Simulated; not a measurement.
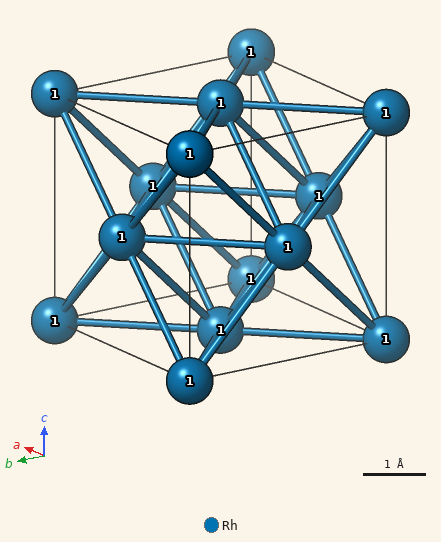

**Figure 1.** The structure as given in the input (ball-and-stick view of the cell 4 times as large as that of the calculation, set on its symmetry axes, seen at an oblique angle; atoms are numbered from 1 in the order of the input). An atom can appear more than once, as a periodic image. Near neighbours in the periodic cell (some may lie outside the picture): Rh has 12 Rh at 2.73 Å.

## Rh: geometry relaxation

Rh (Fm-3m, 1 atom in the cell), computed with DFT PBE, scalar-relativistic, plane waves, PAW, no spin polarisation.

The structure derives from a Materials Project entry. It belongs to a series of runs on one base structure; here: relaxed at -3 GPa. Figures and captions count atoms from 1; the log counts them from 0 in places.

**Output**
```
Engine: dft, aarch64-unknown-linux-gnu
Pseudopotentials: kind: paw
Pseudopotential: Rh, paw, valence charge 17, recommended cutoff 420 eV (normal), Rh.paw
Functional definition: PBE
  parameter kappa = 0.804
  parameter beta = 0.06672455060314922
  exchange = pbe_x(kappa = kappa, mu = beta*pi^2/3)
  correlation = pbe_c(beta = beta)
Crystal: 1 atoms, lattice volume = 14.448 Å³
Basis set: ecut = 420 eV, 283 PW (Γ), exchange–correlation on 40×40×40 points (8 copies of the dense FFT grid, shifted against one another)
Bands: 13, of which v1, the nominal top of the filled ones, is band 9 counted from 1 (8 counted from 0)
Symmetry: 48 space group operations
Space group: Fm-3m (ITA 225), of the structure as read, at distance tolerance 2.4e-5 Å
k-points: 195 of 5832
Non-local potential: Rh, projectors of the file, l = 0: 3, l = 1: 2, l = 2: 2, l = 3: 1
PAW form: soft (Blöchl's): semilocal exchange-correlation on the pseudo side does not see the compensation charge
PAW one-centre angular grid: Rh, 590 points (default); XC on 64 Gauss nodes
Initial density: superposition of atomic densities (neutral atoms: chi_scale 0, normalization atom), corrected by the library's trained network
Initial wavefunctions: pseudopotential atomic-orbital guess
Functional: x = pbe(κ = 0.804, μ = 0.2195149727645171), c = pbe(β = 0.06672455060314922)
SCF iter   1: F=—  HF=-6402.883382 eV  |F-HF|=—  |Δ(HF+E_count)|=         —  Δρ=2.58e-3  dr2=1.68e-4  ethr=1.77e-3  ⟨swp⟩=4.9  Hψ=13989  notcnv=0
preconditioner: auto → none  [metal: Δε(μ)=0.004 eV  Ē_g=13.469 eV  σ=0.100 eV  W_gap=0.02  n_scr=0 (ndim 8)  ℏωp=29.3 eV  f_vac=0.000  D(μ)=1.51/eV (n_scr^D=14)]
SCF iter   2: F=—  HF=-6402.883406 eV  |F-HF|=—  |Δ(HF+E_count)|=   2.42e-5  Δρ=1.34e-3  dr2=4.66e-5  ethr=9.91e-7  ⟨swp⟩=2.5  Hψ=5856  notcnv=0
SCF iter   3: F=—  HF=-6402.883405 eV  |F-HF|=—  |Δ(HF+E_count)|=   1.43e-6  Δρ=5.37e-4  dr2=1.37e-5  ethr=2.74e-7  ⟨swp⟩=2.0  Hψ=3395  notcnv=0
SCF iter   4: F=—  HF=-6402.883407 eV  |F-HF|=—  |Δ(HF+E_count)|=   1.89e-6  Δρ=7.01e-5  dr2=4.39e-7  ethr=8.06e-8  ⟨swp⟩=2.4  Hψ=3765  notcnv=0
iter 5 did not close the SCF: its close was put off for the readings that it lacked (scf_convergence_deferred on its scf_iter line)
SCF iter   5: F=-6402.883407 eV  HF=-6402.883407 eV  |F-HF|=5.16e-9  |Δ(HF+E_count)|=   6.49e-8  Δρ=1.28e-5  dr2=1.09e-8  ethr=2.58e-9  ⟨swp⟩=2.0  Hψ=3600  notcnv=0
SCF iter   6: F=-6402.883407 eV  HF=-6402.883407 eV  |F-HF|=3.08e-10  |Δ(HF+E_count)|=   2.41e-9  Δρ=2.24e-6  dr2=5.21e-10  ethr=6.42e-11  ⟨swp⟩=5.6  Hψ=13139  notcnv=0
SCF 1 converged in 6 iterations: F = -6402.883407 eV  dr2 = 5.21e-10
  greatest PAW one-centre occupation: 1.000 electrons in one spin orbital (limit 2), on the Rh atom at site 0 (counted from 0), in its partial waves of l = 0
relax step   1: F+E_penalty+E_count = -6402.88340662 eV  Δ(F+E_penalty+E_count) = +0.000e0 eV  max|allowed force component| = 0.000e0 eV/Å  Δτ_max = 0.0000 Å  P = -6.767 GPa  Ω = 14.448 Å³  (6 SCF iters, dr2 threshold 1.00e-7 eV, accepted)
Crystal: 1 atoms, lattice volume = 14.009 Å³
Initial density: handed on by an earlier stage of this run
Initial wavefunctions: those handed on with the density
iter 1 solved again at ethr=8.61e-6 eV; its pass at ethr=3.10e-3 eV (dr2=1.46e-3 eV) is discarded
SCF iter   1: F=—  HF=-6402.892683 eV  |F-HF|=—  |Δ(HF+E_count)|=         —  Δρ=3.10e-3  dr2=1.24e-3  ethr=8.61e-6  ⟨swp⟩=1.3  Hψ=17097  notcnv=0
preconditioner: auto → none  [metal: Δε(μ)=0.011 eV  Ē_g=13.805 eV  σ=0.100 eV  W_gap=0.06  n_scr=0 (ndim 8)  ℏωp=29.8 eV  f_vac=0.000  D(μ)=1.42/eV (n_scr^D=14)]
SCF iter   2: F=—  HF=-6402.892424 eV  |F-HF|=—  |Δ(HF+E_count)|=   2.59e-4  Δρ=1.49e-3  dr2=1.39e-4  ethr=7.29e-6  ⟨swp⟩=2.2  Hψ=3559  notcnv=0
SCF iter   3: F=—  HF=-6402.892394 eV  |F-HF|=—  |Δ(HF+E_count)|=   2.98e-5  Δρ=6.04e-4  dr2=1.67e-5  ethr=8.18e-7  ⟨swp⟩=2.7  Hψ=3891  notcnv=0
SCF iter   4: F=—  HF=-6402.892400 eV  |F-HF|=—  |Δ(HF+E_count)|=   5.30e-6  Δρ=5.19e-5  dr2=8.44e-8  ethr=5.88e-10  ⟨swp⟩=7.1  Hψ=15344  notcnv=0
SCF iter   5: F=-6402.892400 eV  HF=-6402.892400 eV  |F-HF|=1.55e-11  |Δ(HF+E_count)|=   8.26e-8  Δρ=3.06e-6  dr2=3.05e-10  ethr=4.96e-10  ⟨swp⟩=4.9  Hψ=12915  notcnv=0
SCF 2 converged in 5 iterations: F = -6402.892400 eV  dr2 = 3.05e-10
relax step   2: F+E_penalty+E_count = -6402.89239973 eV  Δ(F+E_penalty+E_count) = -8.993e-3 eV  max|allowed force component| = 0.000e0 eV/Å  Δτ_max = 0.0000 Å  P = +0.644 GPa  Ω = 14.009 Å³  energy of the carried Pulay correction = +2.860e-4 eV  (5 SCF iters, dr2 threshold 1.00e-7 eV, accepted)
Crystal: 1 atoms, lattice volume = 14.222 Å³
iter 1 solved again at ethr=1.54e-6 eV; its pass at ethr=3.10e-3 eV (dr2=2.62e-4 eV) is discarded
SCF iter   1: F=—  HF=-6402.890645 eV  |F-HF|=—  |Δ(HF+E_count)|=         —  Δρ=1.50e-3  dr2=2.96e-4  ethr=1.54e-6  ⟨swp⟩=2.0  Hψ=17105  notcnv=0
preconditioner: auto → none  [metal: Δε(μ)=0.009 eV  Ē_g=13.655 eV  σ=0.100 eV  W_gap=0.05  n_scr=0 (ndim 8)  ℏωp=29.5 eV  f_vac=0.000  D(μ)=1.47/eV (n_scr^D=14)]
SCF iter   2: F=—  HF=-6402.890585 eV  |F-HF|=—  |Δ(HF+E_count)|=   5.95e-5  Δρ=7.41e-4  dr2=3.58e-5  ethr=1.54e-6  ⟨swp⟩=2.3  Hψ=3689  notcnv=0
SCF iter   3: F=—  HF=-6402.890578 eV  |F-HF|=—  |Δ(HF+E_count)|=   7.16e-6  Δρ=2.98e-4  dr2=4.19e-6  ethr=2.11e-7  ⟨swp⟩=2.6  Hψ=3883  notcnv=0
SCF iter   4: F=-6402.890579 eV  HF=-6402.890579 eV  |F-HF|=2.10e-8  |Δ(HF+E_count)|=   1.15e-6  Δρ=2.70e-5  dr2=2.38e-8  ethr=5.88e-10  ⟨swp⟩=6.4  Hψ=13775  notcnv=0
SCF 3 converged in 4 iterations: F = -6402.890579 eV  dr2 = 2.38e-8
relax step   3: F+E_penalty+E_count = -6402.89057936 eV  Δ(F+E_penalty+E_count) = +1.820e-3 eV  max|allowed force component| = 0.000e0 eV/Å  Δτ_max = 0.0000 Å  P = -3.123 GPa  Ω = 14.222 Å³  energy of the carried Pulay correction = +1.465e-4 eV  (4 SCF iters, dr2 threshold 1.00e-7 eV, accepted)
Crystal: 1 atoms, lattice volume = 14.215 Å³
iter 1 solved again at ethr=1.83e-9 eV; its pass at ethr=3.10e-3 eV (dr2=3.11e-7 eV) is discarded
SCF iter   1: F=—  HF=-6402.890719 eV  |F-HF|=—  |Δ(HF+E_count)|=         —  Δρ=4.88e-5  dr2=3.21e-7  ethr=1.83e-9  ⟨swp⟩=2.0  Hψ=16416  notcnv=0
preconditioner: auto → none  [metal: Δε(μ)=0.009 eV  Ē_g=13.656 eV  σ=0.100 eV  W_gap=0.05  n_scr=0 (ndim 8)  ℏωp=29.5 eV  f_vac=0.000  D(μ)=1.46/eV (n_scr^D=14)]
SCF iter   2: F=-6402.890718 eV  HF=-6402.890718 eV  |F-HF|=2.92e-8  |Δ(HF+E_count)|=   5.41e-7  Δρ=1.94e-5  dr2=3.41e-8  ethr=2.22e-10  ⟨swp⟩=5.5  Hψ=13845  notcnv=0
SCF 4 converged in 2 iterations: F = -6402.890718 eV  dr2 = 3.41e-8
relax step   4: F+E_penalty+E_count = -6402.89071816 eV  Δ(F+E_penalty+E_count) = -1.388e-4 eV  max|allowed force component| = 0.000e0 eV/Å  Δτ_max = 0.0000 Å  P = -3.004 GPa  Ω = 14.215 Å³  energy of the carried Pulay correction = +1.511e-4 eV  (2 SCF iters, dr2 threshold 3.77e-8 eV, accepted)
Initial wavefunctions: pseudopotential atomic-orbital guess (no wavefunctions were taken with the density)
iter 1 solved again at ethr=2.07e-8 eV; its pass at ethr=3.10e-3 eV (dr2=3.52e-6 eV) is discarded
SCF iter   1: F=—  HF=-6402.890559 eV  |F-HF|=—  |Δ(HF+E_count)|=         —  Δρ=6.03e-5  dr2=1.37e-7  ethr=2.07e-8  ⟨swp⟩=2.9  Hψ=20781  notcnv=0
SCF iter   2: F=—  HF=-6402.890558 eV  |F-HF|=—  |Δ(HF+E_count)|=   7.27e-7  Δρ=2.49e-5  dr2=2.41e-8  ethr=8.07e-10  ⟨swp⟩=2.2  Hψ=4040  notcnv=0
SCF iter   3: F=—  HF=-6402.890558 eV  |F-HF|=—  |Δ(HF+E_count)|=  7.87e-10  Δρ=1.26e-5  dr2=3.23e-9  ethr=1.42e-10  ⟨swp⟩=2.3  Hψ=3259  notcnv=0
SCF iter   4: F=—  HF=-6402.890558 eV  |F-HF|=—  |Δ(HF+E_count)|=   2.13e-9  Δρ=4.81e-6  dr2=4.39e-10  ethr=1.90e-11  ⟨swp⟩=3.0  Hψ=4208  notcnv=0
SCF iter   5: F=-6402.890558 eV  HF=-6402.890558 eV  |F-HF|=1.64e-11  |Δ(HF+E_count)|=  4.52e-10  Δρ=1.06e-6  dr2=2.17e-11  ethr=1.00e-12  ⟨swp⟩=4.0  Hψ=12158  notcnv=0
SCF 5 converged in 5 iterations: F = -6402.890558 eV  dr2 = 2.17e-11
relax step   5: F+E_penalty+E_count = -6402.89055783 eV  Δ(F+E_penalty+E_count) = +1.603e-4 eV  max|allowed force component| = 0.000e0 eV/Å  Δτ_max = 0.0000 Å  P = -2.999 GPa  Ω = 14.215 Å³  stress off target by 1.39e-3 GPa  SCF on the basis re-selected at this cell (its energy is not comparable with the rows above)  (5 SCF iters)
```

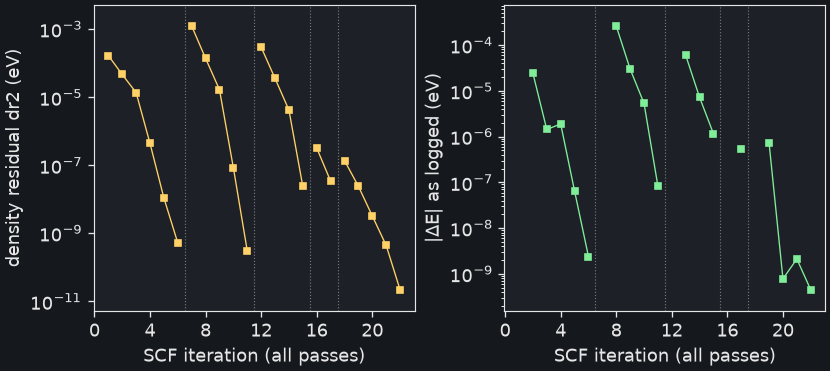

**Figure 2.** Convergence of the self-consistent field: density residual dr2 and size of the energy change against the SCF iteration. The dotted lines part the SCF passes of the relaxation: geometry steps, rejected trials and re-solves on a re-selected basis. The 5 passes take 2 to 6 iterations each, 22 in all.

```
basis re-selected at this cell: Δ(F+E_penalty+E_count) = +1.603e-4 eV, ΔP = +0.005 GPa vs the last step (what re-selecting the basis moved, of the pressure what is left beyond the Pulay correction that the steps carried, after the strain that the cell walked since its last selection, with what the two solves' SCF thresholds leave and, on support functions, any second-order correction that the steps lacked; it is no measure of the basis error at this ecutwfc). This SCF's stress stands 1.39e-3 GPa from its target on what of the cell is left free (relax.cell.stress_tol is 8.00e-2 GPa) and its largest allowed force component is 0.00e0 eV/Å (relax.f_tol is 8.00e-3 eV/Å): within both
SCF converged after 5 iterations
Free energy (F): -6402.890558 eV
Harris-Foulkes:  -6402.890558 eV  (|F-HF|=1.64e-11)
Internal energy: -6402.883245 eV  (E = F + TS)
E sigma→0 (E₀):  -6402.886902 eV
Entropy (-TS):   -0.007313 eV (-7.313 meV/atom)
Fermi energy:    21.454188 eV
--- Per-component energies (eV) ---
  E_band       = -99.189193
  E_kinetic    = 572.383038
  E_local      = -1603.904079  (includes V_loc(G=0)·N_el)
  E_nonlocal   = 354.521041
  E_hartree    = 563.477257
  E_xc         = -221.603126
  E_vxc        = -278.165111  (∫ρ·V_xc dr)
  E_paw        = -3586.830754  (= ΣΔE_a)
  E_vpaw       = -270.979423  (= ΣTr[D̂ρ^β])
  E_aug_tail   = 0.000851  (compensation charges beyond the density's cutoff)
  E_ewald      = -2480.927472
  E_smearing   = -0.007313  (= −TS)
  E_closure    = 0.000000  (closes the sum)
  Σ components = -6402.890558   (vs F -6402.890558, Δ=0.00e0)
--- Forces (eV/Å), atoms counted from 1 ---
  atom   1  Rh    -0.00000000     0.00000000     0.00000000
  max |Σ_I F_I| component: 6.78e-32 eV/Å
--- Stress (GPa, compression-positive) ---
       -2.998614      -0.000000      -0.000000
       -0.000000      -2.998614      -0.000000
       -0.000000       0.000000      -2.998614
  P = ⅓ Tr σ = -2.9986 GPa (-29.986 kbar)
--- Band table (eV; the first three rows and the last of 195) ---
  k-point 0: bands = ["-57.3357", "-24.8442", "-24.8442", "-24.8442", "13.7301", "18.5223", "18.5223", "18.5223", "20.5004", "20.5004", "37.2809", "42.4402", "42.4402"]
  k-point 1: bands = ["-57.3328", "-24.8645", "-24.8470", "-24.8470", "13.8508", "18.4702", "18.5691", "18.5691", "20.4749", "20.4749", "37.4480", "41.7849", "42.6100"]
  k-point 2: bands = ["-57.3244", "-24.9228", "-24.8550", "-24.8550", "14.1981", "18.3394", "18.6913", "18.6913", "20.4201", "20.4201", "37.8909", "40.3973", "43.1040"]
  k-point 194: bands = ["-57.2058", "-25.3069", "-25.2418", "-25.0912", "16.6259", "17.4138", "18.2898", "20.3774", "22.3802", "30.0764", "31.5419", "32.3922", "33.7952"]
--- Relaxed structure (4 steps of the walk, 4 accepted, 1 SCFs on fresh bases) ---
  F+E_penalty+E_count = -6402.89055783 eV   max|allowed force component| = 0.000e0 eV/Å   (the final SCF, on the basis selected at the relaxed cell)
  cell:  # Å, volume = 14.2146 Å³
    - [-3.311991821382134e-34, 1.9226571987818866, 1.9226571987818866]
    - [1.9226571987818866, -8.916901057567282e-34, 1.9226571987818866]
    - [1.9226571987818866, 1.9226571987818866, -9.9359754641464e-34]
  atoms:
    - { symbol: Rh, position: [0.0, 0.0, 0.0] }
```

**Trajectory as extended XYZ (Å, eV, eV/Å), 5 frames, from step=1 to step=5**
```
1
Lattice="0.0000 1.9331 1.9331 1.9331 0.0000 1.9331 1.9331 1.9331 0.0000" Properties=species:S:1:pos:R:3:forces:R:3 step=1 energy=-6402.88341 pressure_GPa=-6.77
Rh    0.0000    0.0000    0.0000    0.0000   0.0000   0.0000
1
Lattice="0.0000 1.9134 1.9134 1.9134 0.0000 1.9134 1.9134 1.9134 0.0000" Properties=species:S:1:pos:R:3:forces:R:3 step=2 energy=-6402.89240 pressure_GPa=0.64
Rh    0.0000    0.0000    0.0000    0.0000   0.0000   0.0000
1
Lattice="0.0000 1.9230 1.9230 1.9230 0.0000 1.9230 1.9230 1.9230 0.0000" Properties=species:S:1:pos:R:3:forces:R:3 step=3 energy=-6402.89058 pressure_GPa=-3.12
Rh    0.0000    0.0000    0.0000    0.0000   0.0000   0.0000
1
Lattice="0.0000 1.9227 1.9227 1.9227 0.0000 1.9227 1.9227 1.9227 0.0000" Properties=species:S:1:pos:R:3:forces:R:3 step=4 energy=-6402.89072 pressure_GPa=-3.00
Rh    0.0000    0.0000    0.0000    0.0000   0.0000   0.0000
1
Lattice="0.0000 1.9227 1.9227 1.9227 0.0000 1.9227 1.9227 1.9227 0.0000" Properties=species:S:1:pos:R:3:forces:R:3 step=5 energy=-6402.89056 pressure_GPa=-3.00
Rh    0.0000    0.0000    0.0000    0.0000   0.0000   0.0000
```

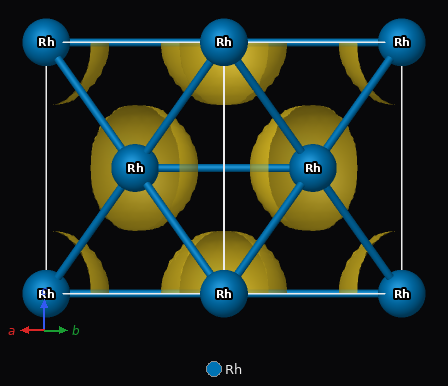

**Figure 3.** Isosurface of the valence electron density at 0.8 e/Å³ (yellow), seen along [110]. Sticks mark near contacts. The outline is the cell set on symmetry axes. At this value the density breaks into separate islands; it holds about 75 % of the electrons treated as valence (semicore included). It is pinched off along the Rh–Rh (2.72 Å) contacts. On the grid the lowest density along these lines, outside the cores, is 0.34 e/Å³ (Rh–Rh, 2.72 Å). In a PAW calculation such maps are meaningful between the atoms, not at the nuclei.

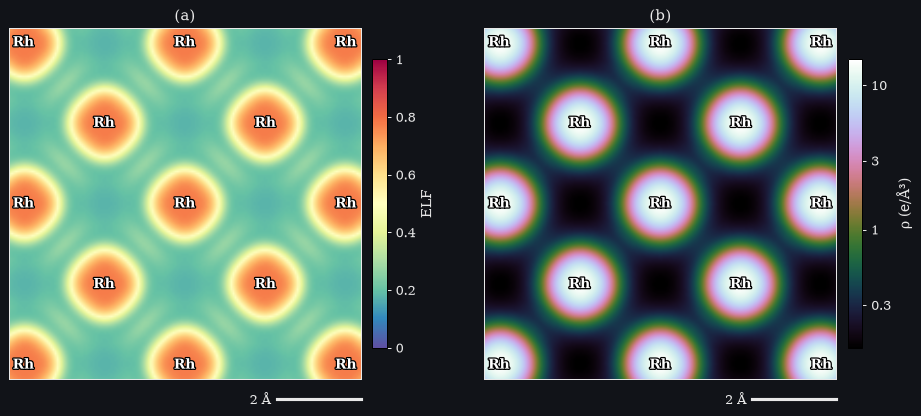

**Figure 4.** (a) ELF; (b) valence pseudo-density on the (001) plane of the conventional cell. Rh–Rh (2.72 Å): ρ is about 0.34 e/Å³ halfway; the ELF is about 0.25 at the midpoint; no localised pair between them. Away from the nuclei the density in this plane falls to 0.15 e/Å³ at its lowest. The strong features right at Rh lie inside the PAW spheres (semicore, d or f shells) and say nothing about bonding.

This output came from the following input.

**Input**
```yaml
crystal:
  lattice:
    - [0.0, 1.933118698, 1.933118698]
    - [1.933118698, 0.0, 1.933118698]
    - [1.933118698, 1.933118698, 0.0]
  atoms:
    - { symbol: Rh, position: [0.0, 0.0, 0.0] }
basis:
  ecutwfc: 420
kpoints:
  mp_grid: { grid: [18, 18, 18] }
hamiltonian:
  xc: pbe
scf:
  occupations: { method: gaussian, width: 0.1 }
output:
  forces: true
  stress: true
  eigenvalues: true
  write_density: true
  write_potential: true
  elf: true
  volumetric_format: npy
relax:
  adjacent_minimum: "off"
  f_tol: 0.008
  max_steps: 50
  cell: { stress_tol: 0.08, p_target: -3.0 }
```

Launch command:
```bash
dft run input.yaml --threads 1 --pin off --max-ram 2560MiB --backend cpu --events-out ev --progress --plain --runs-dir out
```

**Summary**

| quantity | value |
| --- | --- |
| outcome | converged |
| space group (tolerance 0.01 Å) | Fm-3m (225) |
| electrons treated | 17 |
| free energy | −6402.8906 eV |
| Fermi energy | 21.454 eV |
| gap on the k-point mesh | none (metallic) |
| pressure | −3.00 GPa |
| final volume | 14.21 Å³ |
| largest force (length of the vector) at the end | under 0.001 eV/Å |
| final cell | a = 2.719 Å, b = 2.719 Å, c = 2.719 Å, α = 60.00°, β = 60.00°, γ = 60.00° |
| hardware | 1 thread of Arm Neoverse V1, 24 GiB of memory available, shared host |
| wall time | 13 s |
| peak memory | 0.31 GiB |
